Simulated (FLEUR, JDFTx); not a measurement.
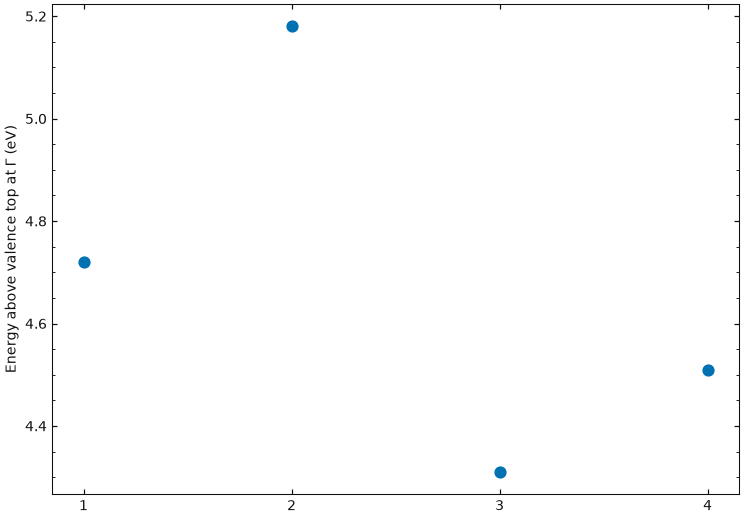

Lowest conduction level at Γ, counted from the valence-band top at Γ, by several methods on one cell of rocksalt SrO, space group Fm-3m, 2 atoms in the primitive cell, volume scaled by a factor 0.94; cubic a = 5.028 Å. All runs are without spin-orbit coupling and carry no moments. The smallest gap lies off these points.

Q: Which column is which method? They are r2SCAN, PBE, LDA and RPBE.

A: 1 is RPBE; 2 is r2SCAN; 3 is LDA; 4 is PBE.

| method | program | Γ (eV) |
| --- | --- | --- |
| LDA | FLEUR | 4.31 |
| PBE | FLEUR | 4.51 |
| RPBE | JDFTx | 4.72 |
| r2SCAN | FLEUR | 5.18 |

Settings. LDA: all-electron, 9×9×9 k mesh, Fermi-Dirac smearing of 0.05 eV (FLEUR MaX-R8.1 (later development tree)). PBE: all-electron, 9×9×9 k mesh, Fermi-Dirac smearing of 0.05 eV (FLEUR MaX-R8.1 (later development tree)). RPBE: PseudoDojo-SR-PBE-0.5-standard, 9×9×9 k mesh, 1143 eV cutoff, Fermi-Dirac smearing of 0.05 eV (JDFTx). r2SCAN: all-electron, 9×9×9 k mesh, Fermi-Dirac smearing of 0.05 eV (FLEUR MaX-R8.1 (later development tree)).

These are four of the 9 methods that were run on this cell. The runs come from different programs, which adds differences of its own. LDA, GGA and most meta-GGA functionals understate gaps. RPBE: the potentials were made for another functional. r2SCAN: the meta-GGA is that of a development version, with a GGA for the radial functions and cores and without core tails. Over all k points computed the smallest gap is 3.17 eV in LDA, 3.33 eV in PBE, 3.48 eV in RPBE and 3.80 eV in r2SCAN, from the valence top at Γ to the conduction bottom at (0, 0.444, 0.444) in reduced coordinates, and a mesh with an odd division can miss a smaller one.

Wall time of the runs with 2 atoms in the input: PBE equation of state in FLEUR, 18 s; LDA equation of state in FLEUR, 26 s; r2SCAN equation of state in FLEUR, 27 s. They ran on one thread of various Arm Neoverse and Intel Xeon processors. Each time covers all that its run computed. The hosts were shared with other jobs.
